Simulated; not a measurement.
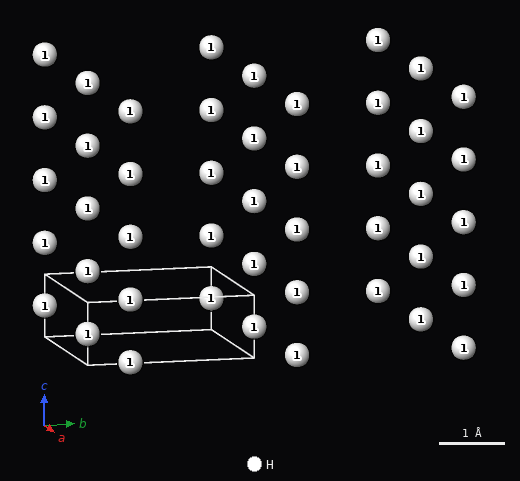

The starting point is a symmetric starting cell of H. The picture is a ball-and-stick view of the cell of the calculation, repeated 2 × 2 × 5 with one cell outlined, seen slightly off an axis.

Computed with DFT r2SCAN, scalar-relativistic, plane waves, PAW. Settings: plane-wave cutoff 500 eV; k-point mesh 14 × 14 × 34; occupations gaussian; smearing width 0.05 eV; no spin polarisation.

Change: The cell is strained by −6.3 % along c and +2.7 % across it (volume −1.0 %), the atoms keeping their fractional coordinates. No relaxation follows. The starting cell wasn't computed here and needn't be at equilibrium, so the pressure needn't be due to the change alone.

The input:
```yaml
crystal:
  lattice:
    - [2.7224243151, 0.0, 0.0]
    - [0.0, 2.7224243151, 0.0]
    - [0.0, 0.0, 0.9191826977]
  atoms:
    - { symbol: H, position: [0.0, 0.0, 0.5] }
basis:
  ecutwfc: 500
kpoints:
  mp_grid: { grid: [14, 14, 34] }
hamiltonian:
  xc: r2scan
scf:
  occupations: { method: gaussian, width: 0.05 }
output:
  forces: true
  stress: true
  eigenvalues: true
```

Question: What is the effect?

Answer: The space group stays P4/mmm (No. 123). The pressure is 7.7 GPa (not all of it need come from the change, since the unchanged cell can be under pressure at this level too). The principal stresses (compression positive) are 21.6 GPa along c and 0.8 GPa across it. All forces vanish by symmetry.

Drawn alike, the variant:

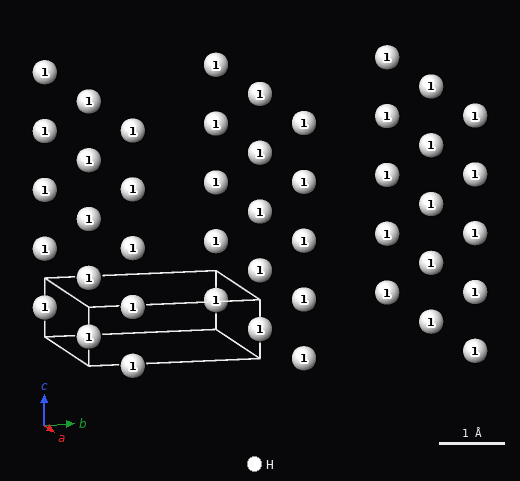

Run time: the r2SCAN single point behind this took 3.6 s of wall time on one thread (processor not recorded). The program was a development build.
